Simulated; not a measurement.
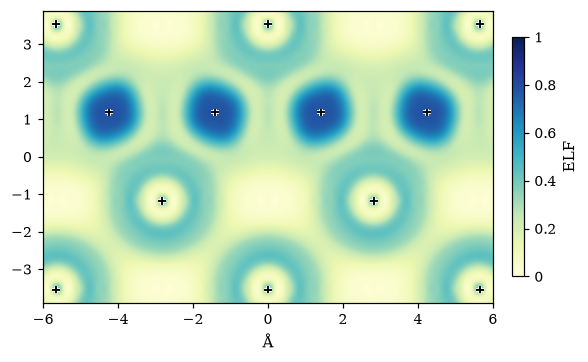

The electron localisation function on a plane through atoms (crosses mark nuclei in the plane).

Level of theory: DFT, LDA, PAW with the program's default frozen-core files, scalar-relativistic.

Candidates:
A. PtPb, a = 4.31 Å, b = 4.31 Å, c = 5.53 Å, α = 90.00°, β = 90.00°, γ = 120.00°. Space group P6₃/mmc.
B. BiRh, a = 4.09 Å, b = 4.09 Å, c = 5.66 Å, α = 90.00°, β = 90.00°, γ = 120.00°. Space group P6₃/mmc; computed pressure about −3 GPa in this cell; computed without spin polarisation.
C. ZrB₂, a = 3.16 Å, b = 3.16 Å, c = 3.52 Å, α = 90.00°, β = 90.00°, γ = 120.00°. Space group P6/mmm; computed pressure about −7 GPa in this cell.

**Which system is this?**

Candidate B: BiRh on the (110) plane of the conventional cell, which holds Bi and Rh. Bi–Rh (2.76 Å): the ELF is about 0.35 at the midpoint (no localised pair shows between them). Rh–Rh (2.83 Å): the ELF is about 0.25 at the midpoint; no localised pair shows between them.

Time and hardware: 3 timed runs behind this (inputs of 3 to 4 atoms) needed 17 to 43 s of wall time each, on one thread of Arm Neoverse V1 or Arm Neoverse V2. The hosts were shared, and the program was a development build.
